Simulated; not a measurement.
Input

```
crystal:
  lattice:
    - [0.0, 0.0, 4.89468292]
    - [-5.3879671902, 0.0, 0.0]
    - [2.6939835951, -6.3941090048, 0.0]
  atoms:
    - { symbol: Ba, position: [0.75, 0.86697272, 0.73394544] }
    - { symbol: Ba, position: [0.25, 0.13302728, 0.26605456] }
    - { symbol: Pb, position: [0.75, 0.57702926, 0.15405852] }
    - { symbol: Pb, position: [0.25, 0.42297074, 0.84594148] }
basis:
  ecutwfc: 420
  fft_grid_basis: typed
kpoints:
  mp_grid: { grid: [8, 8, 8] }
hamiltonian:
  xc: pbe
  pseudopotentials: { kind: paw }
scf:
  occupations: { method: gaussian, width: 0.05 }
output:
  forces: true
  stress: true
  eigenvalues: true
  bader: true
  write_density: true
  volumetric_format: npy
  elf: true
```

Launched as:

```sh
dft run input.yaml --threads 1 --pin off --max-ram 2560MiB --backend cpu --events-out ev --progress --plain --runs-dir out
```

The picture shows the conventional cell (a = 5.39 Å, b = 12.79 Å, c = 4.89 Å, α = 90.00°, β = 90.00°, γ = 90.00°).

Space group Cmcm. The cell comes from a database of computed structures, not from a measurement.

All numbers below come from DFT PBE, scalar-relativistic, plane waves, PAW.

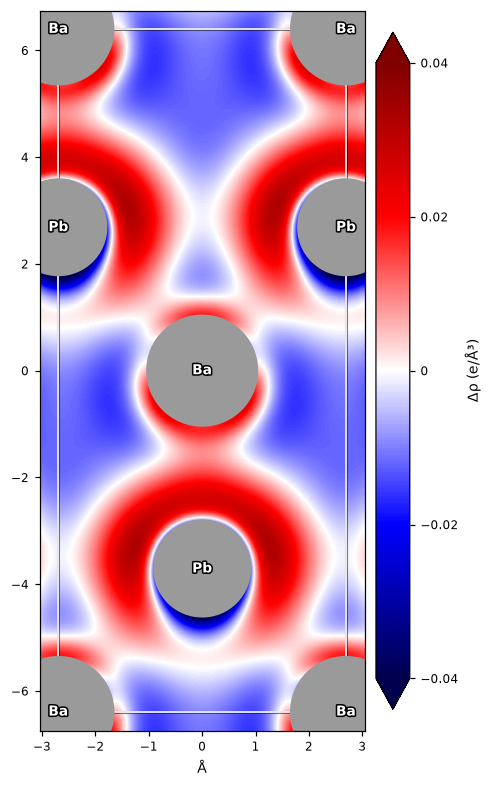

BaPb. Deformation density (self-consistent density less superposed neutral spherical atoms): a map on the (001) plane of the conventional cell, with grey discs over the atomic cores. Cores are masked to 1.0 Å (Ba) and 0.9 Å (Pb).

In a PAW calculation such maps are meaningful between the atoms, not at the nuclei.

Question: Describe the bonding charge.

Answer: Pb–Pb (3.14 Å): Δρ is +0.03 e/Å³ at the midpoint (this contact isn't in the plane drawn).
- Over the whole cell, outside the masked cores, the largest gain, 0.03 e/Å³, lies 1.6 Å from a lead nucleus, and the largest loss lies at the edge of the masked core of Pb.
- In all about 0.23 e an atom is rearranged against the free atoms.

Run time: 110 s on 1 thread of Arm Neoverse N1 (shared host), peak memory 0.64 GiB.
